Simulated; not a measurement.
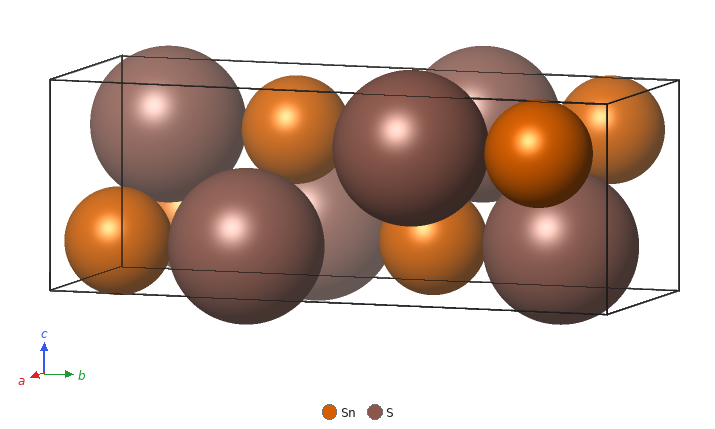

Structure drawing (space-filling), viewed slightly off an axis. The edges of the conventional unit cell are marked.

SnS, space group Cmcm (No. 63), a = 4.055 Å, b = 11.345 Å, c = 4.061 Å, α = 90.00°, β = 90.00°, γ = 90.00°. Its origin is a measured structure from the Crystallography Open Database. Earlier steps of the study may have refined or changed the cell and positions. It went into a calculation with the program.

This one geometry was computed with an electronic-structure code (DFT, plane waves, PAW) at four levels of theory: PBE+D3(BJ) with spin-orbit coupling, PBEsol, PBE+D3(BJ) and r2SCAN.

**Which level gives the highest pressure at this volume, and what does that say about its equilibrium volume?**

Highest: r2SCAN (1.2 GPa), which points to the largest equilibrium volume. Lowest, with the smallest volume: PBEsol (-0.8 GPa). Levels within 0.5 GPa of each other can't be told apart.

**How does the band gap change with the level of theory?**

PBEsol: a gap of 0.10 eV, indirect; PBE+D3(BJ) with spin-orbit coupling: a gap of 0.16 eV, indirect; PBE+D3(BJ): a gap of 0.17 eV, indirect; r2SCAN: a gap of 0.28 eV, indirect.

**Collect the results in a table.**

| level | cutoff (eV) | k-mesh of the run's cell | gap (eV) | pressure (GPa) |
| --- | --- | --- | --- | --- |
| PBE+D3(BJ) with spin-orbit coupling | 420 | 10×10×10 | 0.16 | 0.0 |
| PBEsol | 420 | 10×10×10 | 0.10 | -0.8 |
| PBE+D3(BJ) | 420 | 10×10×10 | 0.17 | 0.0 |
| r2SCAN | 500 | 10×10×10 | 0.28 | 1.2 |

Gaps are taken on the k-mesh, the band path or extra points of each run.

Wall times with 4 atoms in the input: PBEsol single point, 1.7 min; PBE+D3(BJ) single point, 2.1 min; r2SCAN single point, 2.6 min; PBE+D3(BJ) single point with spin-orbit coupling, 3 min. They ran on one thread of Arm Neoverse V1 or Intel Xeon Platinum 8488C (Sapphire Rapids). The times give a sense of scale, and aren't a controlled comparison. The hosts were shared, and the program was a development build.
